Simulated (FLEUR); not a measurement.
# Hf: 7 runs along one coordinate

System: Hf (Im-3m, 1 atom in the cell).
Method: Kohn-Sham DFT of a periodic cell, PBE, all-electron, no spin polarisation (FLEUR MaX-R8.1 (later development tree)).

The 7 runs differ only in the geometry, by an even scaling of the cell at fixed fractional positions. The structure derives from an entry of the Crystallography Open Database.

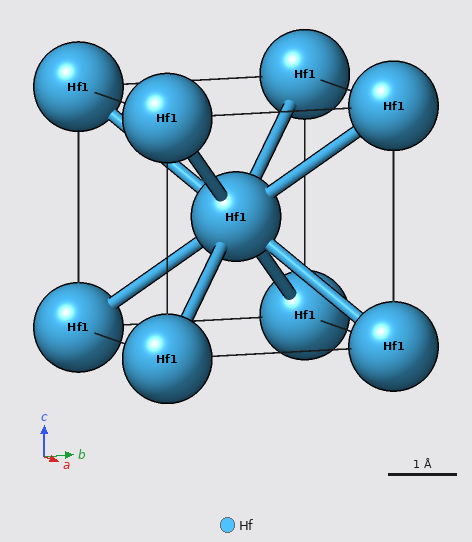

Figure 1. The structure of run 4 (ball-and-stick view of the cell 2 times as large as that of the calculation, set on its symmetry axes, seen slightly off an axis; atoms are numbered from 1 in the order of the input).

### Input of run 4
```
<?xml version="1.0" encoding="UTF-8" standalone="no"?>
<fleurInput fleurInputVersion="0.39">
   <comment>
      Hf                                                                                                  
   </comment>
   <calculationSetup>
      <cutoffs Kmax="3.8" Gmax="11.8" GmaxXC="11.8" numbands="0"/>
      <scfLoop itmax="60" minDistance="0.00001" maxIterBroyd="15" imix="Anderson" alpha="0.05" precondParam="0.0" spinf="2.0" sdNocoIR="T"/>
      <coreElectrons ctail="T" frcor="F" kcrel="0" coretail_lmax="0"/>
      <xcFunctional name="pbe" relativisticCorrections="F"/>
      <magnetism jspins="1"/>
      <soc l_soc="F" theta="0.0" phi="0.0" spav="F"/>
      <expertModes spex="0" secvar="F"/>
      <geometryOptimization l_f="T" forcealpha="1.0" forcemix="BFGS" epsdisp="0.0005" epsforce="0.0002"/>
      <ldaU l_linMix="F" mixParam="0.05" spinf="1.0"/>
   </calculationSetup>
   <cell>
      <bzIntegration valenceElectrons="26.0" mode="hist" fermiSmearingEnergy="0.00183747">
         <kPointListSelection listName="default-1"/>
         <!-- k-points included here -->
         <xi:include xmlns:xi="http://www.w3.org/2001/XInclude" href="kpts.xml"> </xi:include>
      </bzIntegration>
      <!-- symmetry operations included here -->
      <xi:include xmlns:xi="http://www.w3.org/2001/XInclude" href="sym.xml"> </xi:include>
      <bulkLattice scale="1.0">
         <bravaisMatrix>
            <row-1>   -3.4109556549029998     3.4109556549029998     3.4109556549029998</row-1>
            <row-2>    3.4109556549029998    -3.4109556549029998     3.4109556549029998</row-2>
            <row-3>    3.4109556549029998     3.4109556549029998    -3.4109556549029998</row-3>
         </bravaisMatrix>
      </bulkLattice>
   </cell>
   <atomSpecies>
      <species name="Hafnium (Hf)" element="Hf" atomicNumber="72">
         <mtSphere radius="2.66" gridPoints="879" logIncrement="0.015"/>
         <atomicCutoffs lmax="11" lnonsphr="8"/>
         <electronConfig flipSpins="F">
            <coreConfig>(1s1/2) (2s1/2) (2p1/2) (2p3/2) (3s1/2) (3p1/2) (3p3/2) (4s1/2) (3d3/2) (3d5/2) (4p1/2) (4p3/2) (4d3/2) (4d5/2)</coreConfig>
            <valenceConfig>(5s1/2) (5p1/2) (5p3/2) (6s1/2) (4f5/2) (4f7/2) (5d3/2) (5d5/2)</valenceConfig>
            <stateOccupation state="(5d3/2)" spinUp="0.400000" spinDown="0.400000"/>
            <stateOccupation state="(5d5/2)" spinUp="0.600000" spinDown="0.600000"/>
         </electronConfig>
         <energyParameters s="6" p="6" d="5" f="4"/>
         <lo type="SCLO" l="0" n="5" eDeriv="0"/>
         <lo type="SCLO" l="1" n="5" eDeriv="0"/>
         <lo type="SCLO" l="2" n="5" eDeriv="2"/>
         <lo type="SCLO" l="3" n="4" eDeriv="2"/>
      </species>
   </atomSpecies>
   <atomGroups>
      <atomGroup species="Hafnium (Hf)">
         <relPos label="                   1">.0000000000 .0000000000 .0000000000</relPos>
         <force calculate="T" relaxXYZ="TTT"/>
      </atomGroup>
   </atomGroups>
   <output dos="F" band="F" slice="F">
      <checks vchk="F" cdinf="F"/>
      <bandDOS minEnergy="-.5*Htr" maxEnergy="0.5*Htr" sigma="0.015" storeEVData="T"/>
      <vacuumDOS vacdos="F" integ="F" star="F" nstars="0" locx1="0.0" locy1="0.0" locx2="0.0" locy2="0.0" nstm="0" tworkf="0.0"/>
      <unfoldingBand unfoldBand="F" supercellX="1" supercellY="1" supercellZ="1"/>
      <plotting iplot="0" polar="F">
         <plot TwoD="T" vec1="  1.0  0.0  0.0" vec2="  0.0  1.0  0.0" vec3="  0.0  0.0  1.0" zero="  0.0  0.0  0.0" file="plot"/>
      </plotting>
      <chargeDensitySlicing numkpt="0" minEigenval="0.0" maxEigenval="0.0" nnne="0" pallst="F"/>
      <specialOutput eonly="F"/>
      <moessbauerParams electricFieldGradient="T" isomerShift="T" coreHyperfine="T" valenceHyperfine="T"/>
      <magneticCircularDichroism mcd="F" energyLo="-10.0" energyUp="0.0"/>
   </output>
  <!-- We include the file relax.xml here to enable relaxations (see documentation) -->
  <xi:include xmlns:xi="http://www.w3.org/2001/XInclude" href="relax.xml"> <xi:fallback/> </xi:include>
</fleurInput>
```

Command:
```bash
inpgen -f crystal.txt -profile fastHighL; fleur_MPI
```

Lattice vectors (Å) and fractional positions of run 4:
```
  -1.805000    1.805000    1.805000
   1.805000   -1.805000    1.805000
   1.805000    1.805000   -1.805000
Hf  0.000000  0.000000  0.000000
```

Run 5 has the same physical settings and fractional positions; its lattice vectors (Å) are:
```
  -1.816954    1.816954    1.816954
   1.816954   -1.816954    1.816954
   1.816954    1.816954   -1.816954
```

### Results, with one run withheld

```tsv
run	volume per atom (Å³)	free energy per atom, from the lowest run given (meV)
1	22.112	0.00
2	22.582	0.24
3	23.052	6.70
4	23.523	18.55
5	23.993	?
6	24.464	56.57
7	24.934	81.96
```

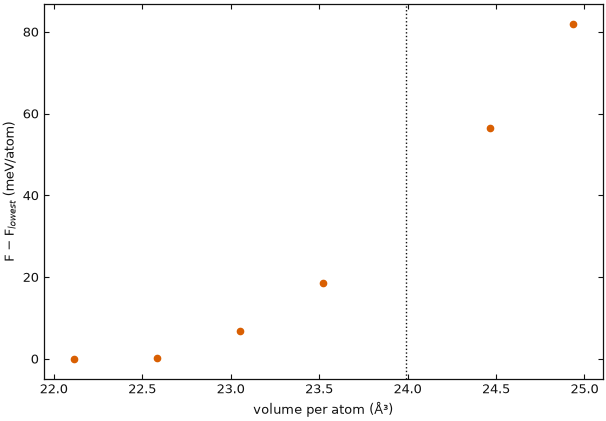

Figure 2. Free energy per atom of the runs given; the dotted line marks run 5.

Fit the runs given and predict run 5.

A cubic polynomial in V^(−2/3) (the Birch–Murnaghan form), fitted to the 6 runs given, misses them by at most 0.06 meV per atom. With x = V^(−2/3) − 0.12220 Å⁻², it reads F = 15.193 − 8060.8 x + 1.0284e+06 x² − 9.8207e+05 x³ (meV per atom). At run 5 it gives 35.30 meV per atom, and the run itself gives 35.40. The fit has its minimum at 22.321 Å³ per atom, where V d²F/dV² gives 103 GPa: the bulk modulus at this level, since symmetry fixes the shape and the positions.

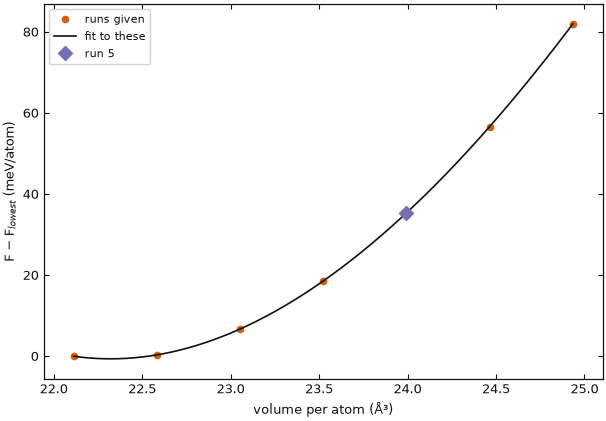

Figure 3. The fit and the withheld run.

### Output (run 5)
```
Welcome to FLEUR        (www.flapw.de)
      MaX-Release 8.1          (www.max-centre.eu)

 ========== k-point set info ==========
 Selected k-point list: default-1
 k-point list type: mesh
 10 x 10 x 10
 Number of k points: 47

 ------------Calculation Setup---------------------------
 Number of MPI-tasks      :            1
 Number of PE/node        :            1
 Number of OMP-threads    :            1
 Most efficient MPI parallelization for:
           1          47
 Additional eigenvalue parallelization possible
 Number of basis functions:          192
 Approximate size of matrices (H+S) per k-point:         0.001 GB
 --------------------------------------------------------

 Iteration:     1   Distance:       8.18983250 me/bohr^3

 Iteration:     2   Distance:       7.38721397 me/bohr^3

 Iteration:     3   Distance:       4.11791119 me/bohr^3

 Iteration:     4   Distance:       1.01581119 me/bohr^3

 Iteration:     5   Distance:       0.90558968 me/bohr^3

 Iteration:     6   Distance:       0.23233017 me/bohr^3

 Iteration:     7   Distance:       0.09577979 me/bohr^3

 Iteration:     8   Distance:       0.01931565 me/bohr^3

 Iteration:     9   Distance:       0.00398248 me/bohr^3

 Iteration:    10   Distance:       0.00568098 me/bohr^3

 Iteration:    11   Distance:       0.00004251 me/bohr^3

 Iteration:    12   Distance:       0.00030008 me/bohr^3

 Iteration:    13   Distance:       0.00000816 me/bohr^3

 ********************************************************************
 Run finished successfully
 Stop message:
   all done
 ********************************************************************
```

Notes: Spin–orbit coupling is left out, which matters for Hf.

Wall-clock times: PBE equation of state (6 runs), 11 to 12 s each; PBE single point, 23 s. They ran on one thread of Arm Neoverse V1. The times give a sense of scale, and aren't a controlled comparison. The hosts were shared, so the times are rough.
